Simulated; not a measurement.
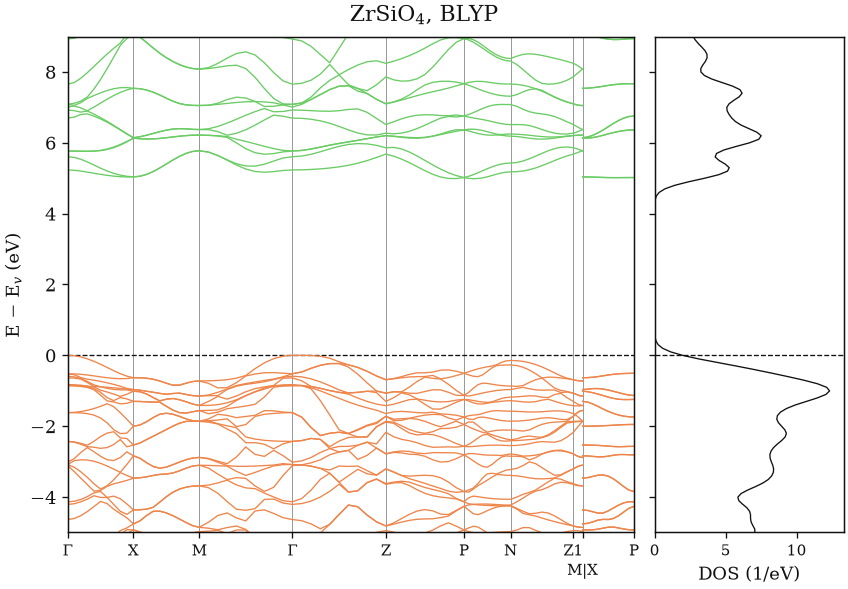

Band structure and density of states. Energies are counted from the top of the valence band. The DOS curve is built from the levels of the k mesh with Gaussians 0.55 eV wide, which also blur the band edges; ripples of that width can come from the mesh.

What lattice type does the k path imply?

Answer. A body-centred tetragonal lattice: the path Γ–X–M–Γ–Z–P–N–Z1–M|X–P runs through the special points of its Brillouin zone.

Structure: ZrSiO4, space group I4_1/amd, 12 atoms in the primitive cell, volume scaled by a factor 0.96; a = 6.518 Å, c = 5.901 Å (tetragonal axes).

Level of theory: BLYP, built-in PAW, no spin polarisation, no spin-orbit coupling, 6×6×6 k mesh, 420 eV cutoff.

Read off the fundamental gap and say whether it is direct.

Answer. The bands leave a gap. The gap along this path is 4.98 eV and indirect, from the valence-band top at Γ to the conduction-band bottom between P and N; the smallest direct gap is 5.23 eV, at Γ. At P the lowest conduction band lies only 0.03 eV higher.

Where is the tallest peak of the filled states in the window?

Answer. Within the window shown, the tallest peak of the filled states lies 1.0 eV under the valence-band top, at about 12 states per eV and cell.

How many bands meet at the valence-band top?

Answer. The top valence level at Γ is a single band, not degenerate (spin aside).

How much do the top valence band and the lowest conduction band disperse along the path?

Answer. The top valence band spans 0.8 eV and the lowest conduction band 0.8 eV.

The PAW data sets were made with another functional. LDA, GGA and most meta-GGA functionals understate gaps. The cell is at 23 GPa in this functional. In reduced coordinates of the cell that was run, X is (0, 0, 0.5), M is (−0.5, 0.5, 0.5), Z is (0.455, 0.455, −0.455), P is (0.25, 0.25, 0.25), N is (0, 0.5, 0) and Z1 is (−0.455, 0.545, 0.455).

Cost: the BLYP band structure behind this (12 atoms in its input) took 16 s of wall time on 4 threads of Arm Neoverse V1. Launch command: `dft run input.yaml --threads 4 --pin off --max-ram 10240MiB --backend cpu --events-out ev --progress --plain --runs-dir out`. The host was shared, so the time is rough. The program was a development build.
